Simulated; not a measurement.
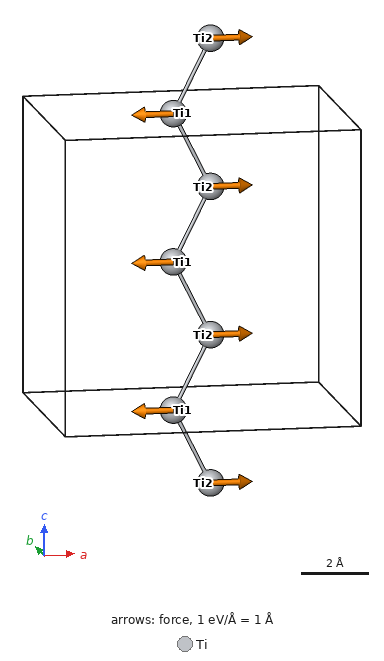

Starting geometry of a wire of composition Ti with the computed forces as orange arrows. A ball-and-stick model of the 2 repeat of the cell, with the vacuum cut short, seen slightly off an axis.

Case: zigzag chain of atoms.

All numbers below come from DFT PBE, scalar-relativistic, plane waves, PAW.

Input
```yaml
crystal:
  lattice:
    - [10.1, 0.0, 0.0]
    - [0.0, 9.3, 0.0]
    - [0.0, 0.0, 4.5673477907]
  atoms:
    - { symbol: Ti, position: [0.4434734184, 0.5, 0.0], spin: 1.5 }
    - { symbol: Ti, position: [0.5565265816, 0.5, 0.5], spin: 1.5 }
basis:
  ecutwfc: 420
kpoints:
  mp_grid: { grid: [1, 1, 14] }
hamiltonian:
  xc: pbe
scf:
  occupations: { method: gaussian, width: 0.05 }
output:
  forces: true
  stress: true
  eigenvalues: true
  populations: true
  write_density: true
  write_potential: true
  elf: true
  volumetric_format: npy
magnetization:
  spin_polarized: true
relax:
  adjacent_minimum: "off"
  f_tol: 0.01
  max_steps: 45
  cell: { fix: [a, b, alpha, beta, gamma], stress_tol: 0.03 }
```

Command:
```bash
dft run input.yaml --threads 2 --pin off --max-ram 5120MiB --backend cpu --events-out ev --progress --plain --runs-dir out
```

### Is this structure relaxed? If not, where do the atoms go?

It isn't relaxed: the largest force vector, on Ti atoms, is 1.31 eV/Å. The atoms end up moving mostly along the starting forces (cosine between the two patterns 1.00). The energy falls by 2.299 eV per cell of the calculation in 13 accepted moves (15 points after the start). The largest force component goes from 1.3 to 0.0038 eV/Å. The line search rejected the trial step at point 10 of the run, counted from 0. The SCF was repeated once at an unchanged geometry on a basis and grid sized afresh for the cell, which shifted the energy by 1.7 meV per cell of the calculation at most. The largest moves relative to the layer's centre, 0.46 Å, are those of Ti1 and Ti2. Along the periodic axis the drawn cell goes c 9.135 → 5.226 Å (−42.8 %). Some distances before and after: Ti1–Ti1 4.567 → 2.613 Å, Ti1–Ti2 2.553 → 2.435 Å. New bonds form: Ti1–Ti1 (4.57 → 2.61 Å), Ti2–Ti2 (4.57 → 2.61 Å). Bond angles that change, for instance: Ti2–Ti1–Ti2 126.9° → 64.9°. The program noted that the starting moments weren't kept.

Limits of the set-up: the k-point mesh is coarse for a cell with partly filled bands.

Time and hardware: the PBE cell relaxation behind this (2 atoms in its input) took 1.9 min of wall time on 2 threads of Arm Neoverse V1, with a peak memory of 0.65 GiB. The host was shared, and the program was a development build.
